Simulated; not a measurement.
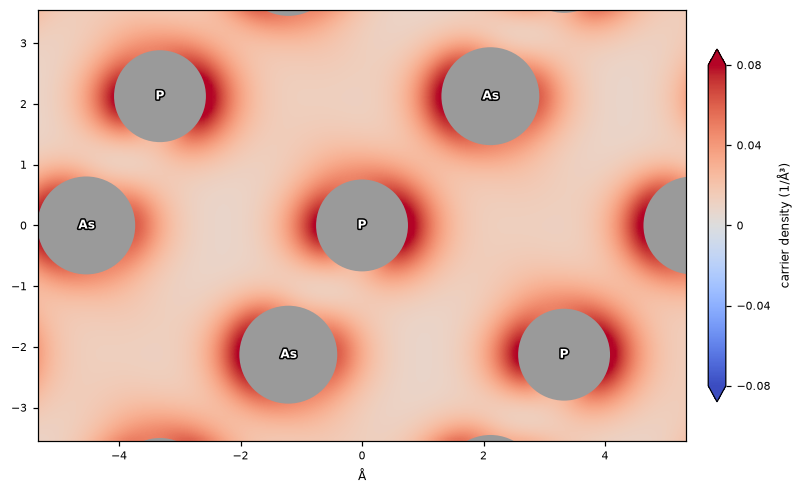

*AsP. Where the hole sits when 0.2 electron is taken from the 2-atom cell of the calculation (uniform compensating background, atoms fixed); the change of density for each carrier, counted positive where the carrier is: a map on the (110) plane of the conventional cell, with grey discs over the atomic cores. Cores are masked to 0.8 Å (P) and 0.8 Å (As).*

Space group R3m. No gap opens at this level; semilocal functionals can close small gaps. The cell comes from a database of computed structures, not from a measurement.

All numbers below come from DFT PBE, scalar-relativistic, plane waves, PAW.

In a PAW calculation such maps are meaningful between the atoms, not at the nuclei.

### Where does the doped charge go?

Summed over atomic cells sized by the Bader volumes, the hole divides as P about 50 % and As about 50 %; these cells fill 50 % (P) and 50 % (As) of the volume, so no element is strongly preferred.
Over the whole cell, outside the cores, it is densest at the edge of the masked core of P.
The counter-flow of charge adds up to under 0.1 e for each carrier.
These are shares of the net change, screening included; the states that take the carrier can be more concentrated.
This is very heavy doping, far beyond the dilute limit.

Run times: 45 s (hole) and 46 s (base cell), on 1 thread of Arm Neoverse N1 (shared host).
